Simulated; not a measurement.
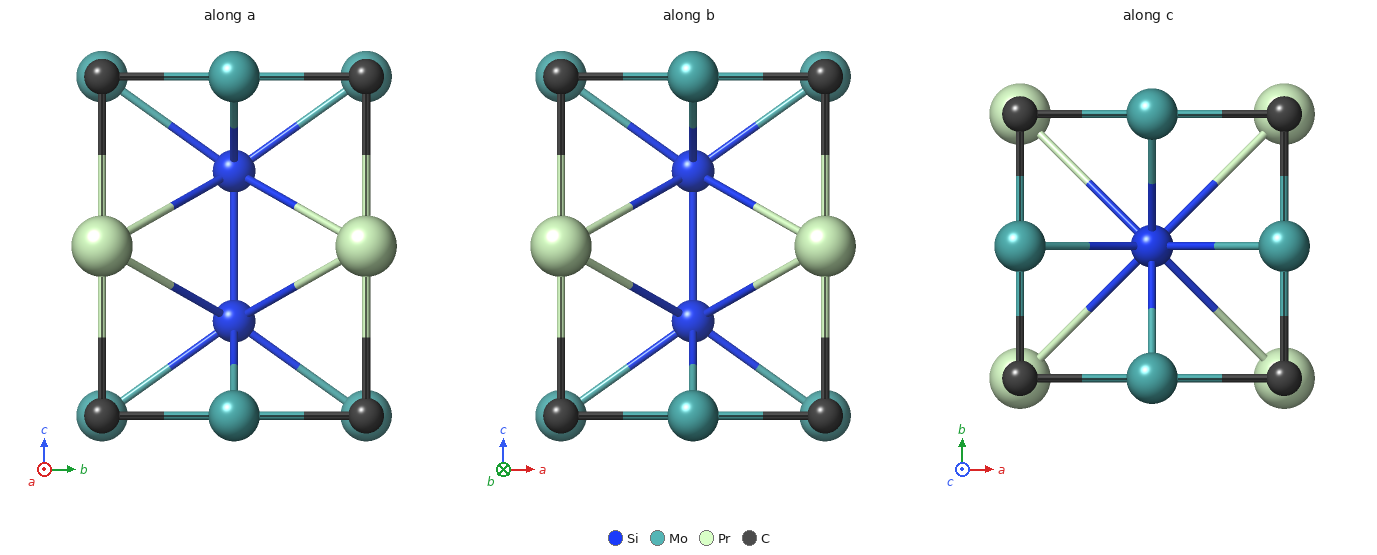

Drawn in the ball-and-stick manner and seen along the a axis, along the b axis and along the c axis. The wireframe shows the conventional unit cell.

Cell dimensions are a = 4.175 Å, b = 4.175 Å, c = 5.359 Å, α = 90.00°, β = 90.00°, γ = 90.00°.

Bonds are drawn for C–Mo up to 2.63 Å, C–Pr up to 3.38 Å, Mo–Si up to 3.23 Å, Pr–Si up to 4.01 Å, Si–Si up to 2.58 Å (cut-off distances).

The composition is PrSi$_{2}$Mo$_{2}$C.

Q: Which of the 230 space groups is it?

A: P4/mmm (No. 123), with Si on 2h, Mo on 2f, Pr on 1b and C on 1a.

Q: How many neighbours does Si have, and of what kind?

A: Each Si has four Mo, four Pr and one Si (about 2.6 Å to Mo, 3.2 Å to Pr, 2.4 Å to Si).

Q: Is the bonded network molecular, chain-like, layered or three-dimensional?

A: The bonds build a three-dimensional framework.

Shown is a measured structure from the Crystallography Open Database, scaled to 97.2 % of the listed volume, as it stood before any relaxation. The program was used for an electronic-structure calculation on it.

At this level of theory the cell isn't at rest (compressed, at 8 GPa), so its distances can differ from those at equilibrium, the more so the softer the solid.

The run behind this (6 atoms in its input) took 12 min on one thread (processor not recorded). The program was a development build.
